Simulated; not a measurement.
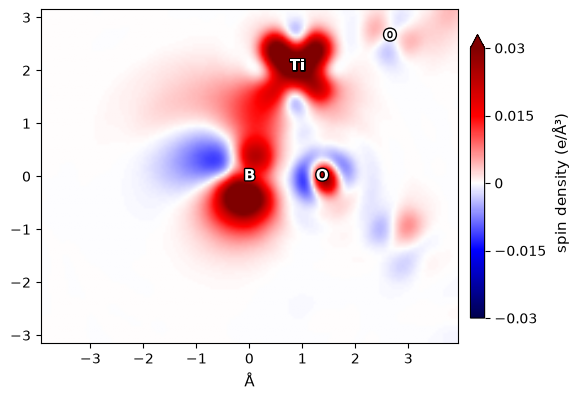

B on an oxygen site in TiO2 (48-site supercell, relaxed). Spin density (up less down): a map on a plane through the defect site (centre) and two of its neighbours; periodic copies of the defect may show near the edges.

Host space group C2/m; k mesh 2×2×1, Gaussian smearing of 0.05 eV; spin-polarised. The B atom has relaxed 1.1 Å away from where it was put; distances are from its end position. The host cell comes from a database of computed structures, not from a measurement. Periodic copies of the defect are only 7.5 Å apart, so its states may overlap. The defect started at one place with small seeded moments; other sites and spin states weren't tried.

Theory: DFT PBE, scalar-relativistic, plane waves, PAW.

In a PAW calculation such maps are meaningful between the atoms, not at the nuclei.

How large is the moment, and where does it sit?

Answer. The supercell carries 1.0 μB.
The unpaired spin is localised: about 90 % of it stands above the even share that like atoms far from the site hold, and about 35 % lies on the two atoms within 1.7 Å of the site, out of 48. The largest shares are on the B atom at the site (30 %), one Ti atom 2.3 Å from the site (25 %) and one Ti atom 2.3 Å from the site (15 %).
Shares are sums over atomic cells sized by the Bader volumes, so neighbours' cells catch the tails of the central atom's orbitals, and their own moments can be near zero or opposite.

Run times: 3 timed runs behind this (inputs of 48 atoms) took 13 s to 17 min of wall time each, on 4 threads of Arm Neoverse V2. Launch command: `dft run input.yaml --threads 4 --pin off --max-ram 10240MiB --backend cpu --events-out ev --progress --plain --runs-dir out`. The machines were shared, so the times are rough. The program was a development build.
